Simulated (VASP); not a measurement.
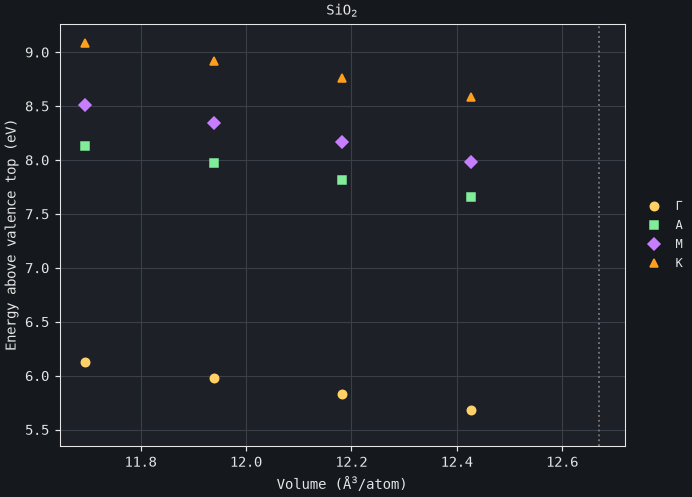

Lowest conduction level at each named k point, counted from the valence-band top at K. One run is left out (dotted line).

System: SiO₂, space group P3_121 (No. 152), 9 atoms in the cell. The cell is scaled at fixed shape and fractional positions. At 12.18 Å³/atom, a = 4.860 Å, c = 5.361 Å (hexagonal axes). Method: LDA, VASP PAW LDA potentials, release 64 (Si, O), no spin polarisation, no spin-orbit coupling, 6×6×4 k mesh, 520 eV cutoff, Gaussian smearing of 0.02 eV (VASP).

| volume | Γ (eV) | A (eV) | M (eV) | K (eV) | pressure (GPa) |
| --- | --- | --- | --- | --- | --- |
| 11.70 Å³/atom | 6.13 | 8.13 | 8.51 | 9.08 | 9.3 |
| 11.94 Å³/atom | 5.98 | 7.98 | 8.34 | 8.92 | 4.6 |
| 12.18 Å³/atom | 5.83 | 7.82 | 8.17 | 8.76 | 0.3 |
| 12.43 Å³/atom | 5.68 | 7.66 | 7.99 | 8.59 | −3.6 |

Fill in the row for 12.67 Å³/atom.

Fits through the other points against the logarithm of the volume give 5.54 eV at Γ, 7.50 eV at A, 7.82 eV at M and 8.43 eV at K (straight lines). The run itself gives 5.53, 7.49, 7.80 and 8.41 eV, within 0.02 eV of the estimates.

What are the deformation potentials dE/d ln V?

Straight lines against ln V have slopes of −7.5 eV at Γ, −8.0 eV at A, −8.9 eV at M and −8.3 eV at K.

LDA, GGA and most meta-GGA functionals understate gaps.

Cost: 5 timed runs behind this (LDA equation of state; inputs of 9 atoms) needed 12 to 17 s of wall time each (median 13 s), on 4 MPI ranks of Intel Xeon Platinum 8488C (Sapphire Rapids). Launch command: `mpirun -np 4 vasp_std > vasp.out`. The hosts were shared with other jobs, which can slow a run.
